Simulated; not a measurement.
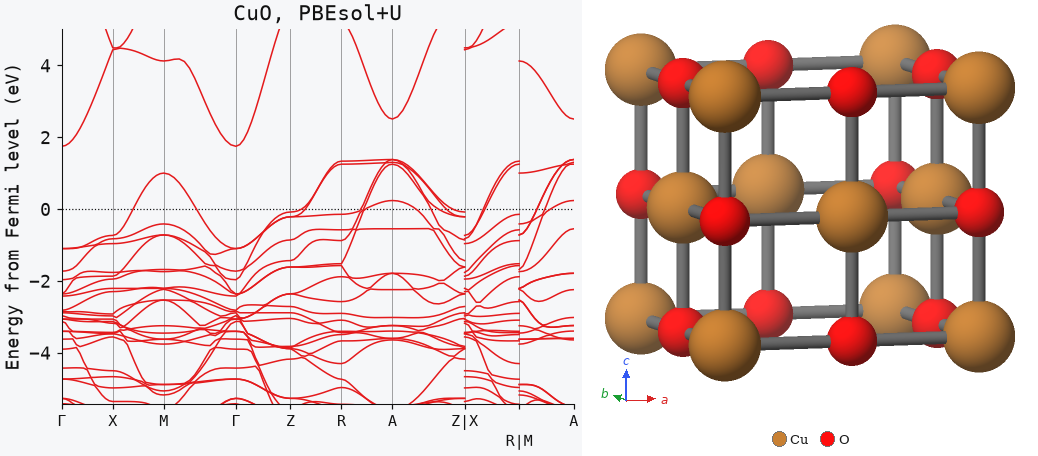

Band structure of CuO, space group P4/mmm, 6 atoms in the cell (a = 4.161 Å, c = 3.888 Å (tetragonal axes)), beside the structure. Method: PBEsol, Cu d U = 5.3 eV, built-in PAW, no spin polarisation, no spin-orbit coupling, 7×7×7 k mesh, 420 eV cutoff, Fermi-Dirac smearing of 0.05 eV. Energies are counted from the Fermi level.

A metal: 5 bands cross the Fermi level along this path. At R the nearest levels lie 0.15 eV below and 1.25 eV above the Fermi level.

An odd number of electrons without spin polarisation forces a metal; a magnetic or distorted state may lie lower. The run has no spin polarisation, though such a crystal can be magnetic. The PAW data sets were made with another functional. The usual form of CuO is monoclinic.

Timing: the PBEsol+U band structure behind this (6 atoms in its input) took 16 s on 2 threads of Arm Neoverse V1, with a peak memory of 0.64 GiB. The host was shared, and the program was a development build.
